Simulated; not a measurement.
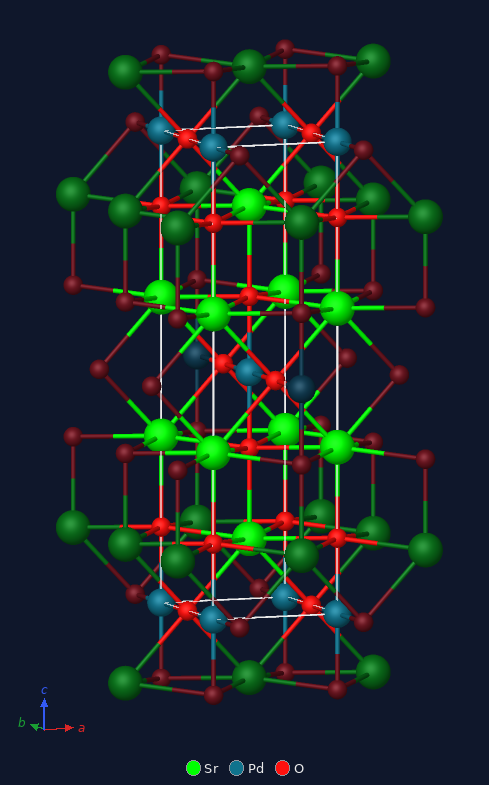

Crystal structure, ball-and-stick style, seen slightly off an axis. Atoms at the boundary of the conventional unit cell (the box) are drawn once for each face, edge or corner they touch. Atoms just outside the outline that bond to atoms inside are added, in fainter colours.

Sr₂PdO₃, space group Immm (No. 71), a = 3.578 Å, b = 4.030 Å, c = 12.863 Å, α = 90.00°, β = 90.00°, γ = 90.00°. The model was built from a structure as deposited in the Crystallography Open Database. Earlier steps of the study may have refined or changed the cell and positions. It went into a calculation with the program.

This one geometry was computed with an electronic-structure code (DFT, plane waves, PAW) at three levels of theory: r2SCAN, PBEsol and PBE.

Question: Which level gives the highest pressure at this volume, and what does that say about its equilibrium volume?

Answer: Highest: PBE (0.0 GPa), which points to the largest equilibrium volume. Lowest, with the smallest volume: PBEsol (-5.1 GPa). Levels within 0.5 GPa of each other can't be told apart.

Question: How does the band gap change with the level of theory?

Answer: PBEsol: a gap of 0.13 eV, indirect; PBE: a gap of 0.21 eV, indirect; r2SCAN: a gap of 0.54 eV, indirect.

Question: Collect the results in a table.

Answer:
| level | cutoff (eV) | k-mesh of the run's cell | gap (eV) | pressure (GPa) |
| --- | --- | --- | --- | --- |
| r2SCAN | 500 | 14×14×14 | 0.54 | -2.7 |
| PBEsol | 420 | 14×14×14 | 0.13 | -5.1 |
| PBE | 420 | 14×14×14 | 0.21 | 0.0 |

Gaps are taken on the k-mesh, the band path or extra points of each run.

Wall-clock times with 6 atoms in the input: PBE single point, 3.4 min; PBEsol single point, 3.5 min; r2SCAN single point, 6.9 min. They ran on one thread of Intel Xeon 6975P-C (Granite Rapids). Launch command: `dft run input.yaml --threads 1 --pin off --max-ram 2560MiB --backend cpu --events-out ev --progress --plain --runs-dir out`. This isn't a like-for-like benchmark. The hosts were shared, so the times are rough. The program was a development build.
